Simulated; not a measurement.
System: MoS2, space group P-3m1, 6 atoms in the cell.

```xyz
6
Lattice="3.1492 0.0000 0.0000 -1.5746 2.7273 0.0000 0.0000 0.0000 12.0927" Properties=species:S:1:pos:R:3 pbc="T T T"
Mo    1.5746    0.9091    3.0219
Mo    0.0000    1.8182    9.0707
S     0.0000    1.8182    4.5878
S     1.5746    0.9091   10.6366
S     0.0000    1.8182    1.4561
S     1.5746    0.9091    7.5049
```

Computed with an electronic-structure code: DFT r2SCAN, scalar-relativistic, plane waves, PAW, spin-polarised, 12×12×4 k mesh, Gaussian smearing of 0.02 eV.

What does the calculation give for the electronic structure? The path is Γ–M–K–Γ–A–L–H–A|L–M|H–K.

A semiconductor. The gap along this path is 0.89 eV and indirect, from the valence-band top at Γ to the conduction-band bottom between K and Γ; the smallest direct gap is 1.81 eV, at K. The top valence level at Γ is a single band, not degenerate (spin aside). The top valence band spans 1.8 eV and the lowest conduction band 1.3 eV. The direct gaps are 1.81 eV at K, 3.10 eV at M and 2.22 eV at Γ.

The run may have settled in a state above the lowest, so this need not be the ground state. Some starting moments didn't survive the run.

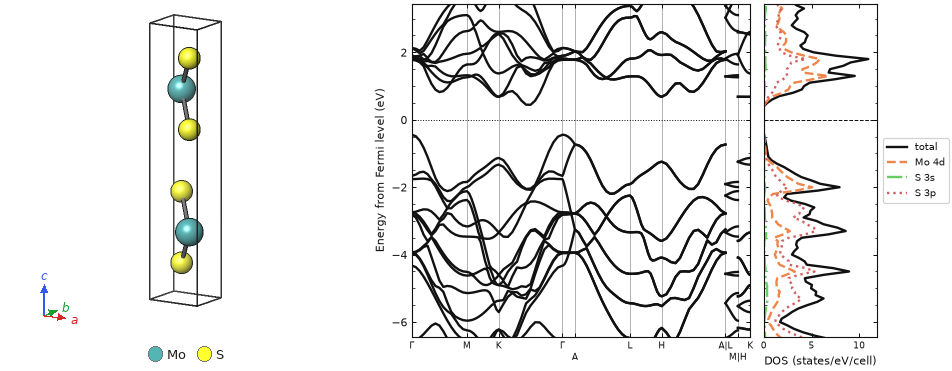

Band structure and density of states, beside the structure. Energies are counted from the Fermi level. The partial curves are projected on Löwdin-orthogonalised atomic shells.

Run time: the r2SCAN single point behind this (6 atoms in its input) took 2.2 min of wall time on one thread of AMD EPYC 9R45 (Zen 5). Command: `dft run input.yaml --threads 1 --pin off --max-ram 2560MiB --backend cpu --events-out ev --progress --plain --runs-dir out`. The host was shared, and the program was a development build.
